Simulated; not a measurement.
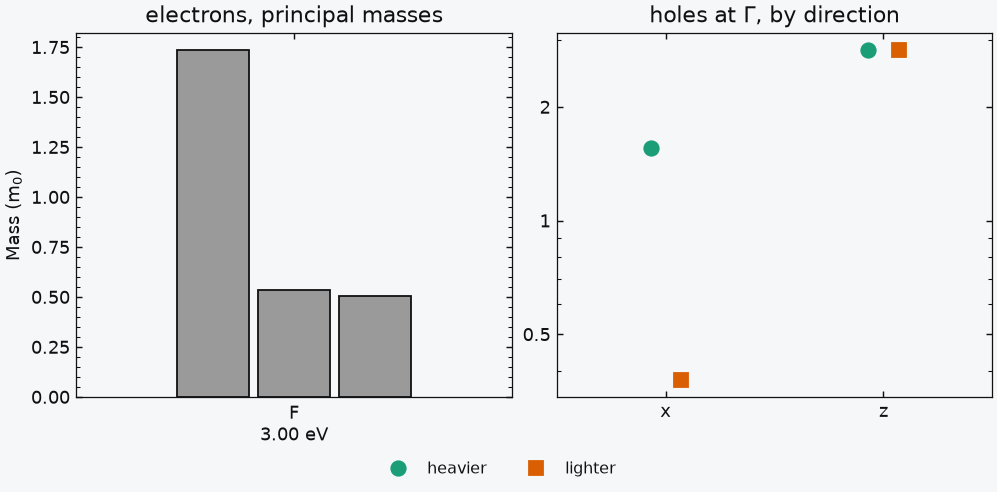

Effective masses at the band extrema of RbLaS₂, space group R-3m, 4 atoms in the primitive cell, in a cell relaxed beforehand (a = 4.317 Å, c = 22.968 Å (hexagonal axes)), in units of the free-electron mass, from finite differences of the levels. Left, the three principal masses of each conduction valley, with its energy above the valence top; right, the masses of the bands that meet at the valence top.

Level of theory: r2SCAN, built-in PAW set, no spin polarisation, no spin-orbit coupling, 6×6×6 k mesh, 500 eV cutoff, fixed occupations.

Question: What are the masses of the lowest valley?

Answer: It lies at F, 3.00 eV above the valence top, with principal masses 1.73, 0.533 and 0.503. Its 3 equivalent valleys give a density-of-states mass N^(2/3) (m1 m2 m3)^(1/3) = 1.61.

Question: How do the hole masses depend on direction?

Answer: Along x (in the plane) 1.55 and 0.377; along z (along c) 2.83 and 2.83.

Not shown: a further valence band at Γ, 0.179 eV under the top and another valence maximum off the named points, 0.066 eV under the top.

The PAW data sets were made with another functional. Semilocal functionals put the empty 4f levels of La too low. LDA, GGA and most meta-GGA functionals understate gaps. Without spin-orbit coupling the bands that meet at the top aren't the heavy and light holes of experiment. An understated gap makes light masses too light.

Timing: the run behind this (4 atoms in its input) took 16 s on one thread of Intel Xeon 6975P-C (Granite Rapids), with a peak memory of 0.66 GiB. Launch command: `dft run input.yaml --threads 1 --pin off --max-ram 3072MiB --backend cpu --events-out ev --progress --plain --runs-dir out`. The host was shared, so the time is rough. The program was a development build.
